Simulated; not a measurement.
System: PrZn.

Input file:

```
crystal:
  lattice:
    - [3.7644105404, 0.0, 0.0]
    - [0.0, 3.7644105404, 0.0]
    - [0.0, 0.0, 3.7644105404]
  atoms:
    - { symbol: Pr, position: [0.0, 0.0, 0.0], spin: 2.0 }
    - { symbol: Zn, position: [0.5, 0.5, 0.5] }
hamiltonian:
  xc: pbe
  pseudopotentials: { kind: paw }
magnetization:
  spin_polarized: true
kpoints:
  mp_grid: { grid: [7, 7, 7] }
scf:
  occupations: { method: fermi_dirac, width: 0.05 }
output:
  forces: true
  stress: true
  eigenvalues: true
  write_density: true
  write_potential: true
  elf: true
  volumetric_format: npy
```

Launched as:

```sh
dft run input.yaml --threads 2 --pin off --max-ram 5120MiB --backend cpu --events-out ev --progress --plain --runs-dir out
```

Below, planes, directions and counts refer to the conventional cell (a = 3.76 Å, b = 3.76 Å, c = 3.76 Å, α = 90.00°, β = 90.00°, γ = 90.00°).

Space group Pm-3m; the SCF solution may not be the lowest one; no Hubbard U on the f states and no spin–orbit coupling; the program warned that a lower state may break the symmetry and an open shell was started evenly filled; spin-polarised.

Method: Kohn-Sham DFT of a periodic cell, PBE, built-in PAW.

Question: What can the converged valence pseudo-density and spin density tell about the bonding?

Answer: Pr–Zn (3.26 Å): ρ at the midpoint is about 0.13 e/Å³.
The spin density sits on Pr: +2.3 μB in one cell of 2 atoms: parallel moments, as they must be, since the calculation's own cell holds one magnetic site. The cell of the calculation (2 atoms) carries 2.6 μB of net spin moment.

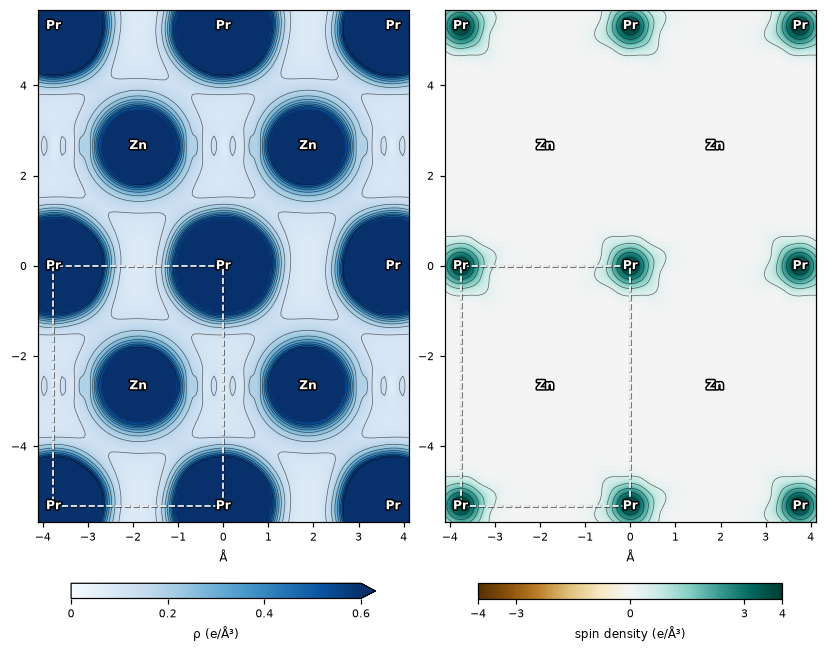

Computed valence pseudo-density and spin density on the (101̄) plane of the conventional cell, in this order. 

Core electrons are frozen (PAW), and the valence fields are smoothed inside the atomic spheres.

Cost: the PBE single point behind this (2 atoms in its input) took 23 s on 2 threads of Arm Neoverse V1, with a peak memory of 0.4 GiB. The host was shared, and the program was a development build.
